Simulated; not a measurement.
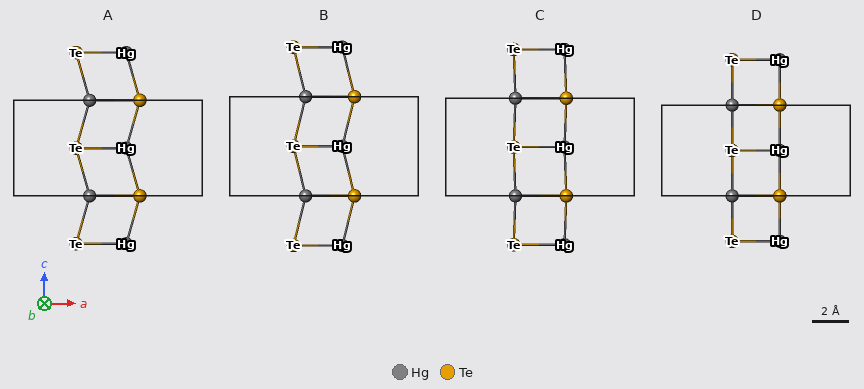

4 geometries from one relaxation of a wire of composition HgTe, in shuffled order. Style: ball-and-stick. Shown: the cell of the calculation, with the vacuum cut short, along the b axis.

Case: ladder chain of atoms.

These are results of DFT r2SCAN, scalar-relativistic, plane waves, PAW, not measurements. (plane-wave cutoff 500 eV; k-point mesh 1 × 1 × 13; occupations gaussian; smearing width 0.05 eV; collinear spin; cell relaxed at fixed a, b, alpha, beta, gamma; force threshold 0.01 eV/Å; at most 45 steps)

Question: Order the frames from highest to lowest energy.

Answer: D, C, B, A. They are steps 0, 2, 4, 9, at +1.133 eV per cell of the calculation, +0.227 eV per cell of the calculation, +56.1 meV per cell of the calculation relative to the last. The largest moves relative to the layer's centre, 0.45 Å, are those of Te atoms. By element the largest moves are Te 0.45 Å, Hg 0.31 Å. Along the periodic axis the drawn cell goes c 5.122 → 5.390 Å (+5.2 %). Some distances before and after: Hg–Te 2.561 → 2.801 Å, Hg–Te 2.689 → 2.831 Å. Bond angles that change, for instance: Te–Hg–Te 180.0° → 148.3°, Hg–Te–Hg 180.0° → 148.3°, Te–Hg–Te 90.0° → 105.9°. After 8 accepted moves (9 points after the start) the energy has fallen by 1.133 eV per cell of the calculation. Largest force component: 1.6 eV/Å at the start, 0.0018 eV/Å at the end. The SCF was repeated once at an unchanged geometry on a basis and grid sized afresh for the cell, which shifted the energy by 1.9 meV per cell of the calculation at most. The program noted that the starting moments weren't kept.

The r2SCAN cell relaxation behind this (4 atoms in its input) took 5.8 min (wall time) on 2 threads of Intel Xeon 6975P-C (Granite Rapids), with a peak memory of 2.2 GiB. The command was `dft run input.yaml --threads 2 --pin off --max-ram 5120MiB --backend cpu --events-out ev --progress --plain --runs-dir out`. The host was shared, and the program was a development build.
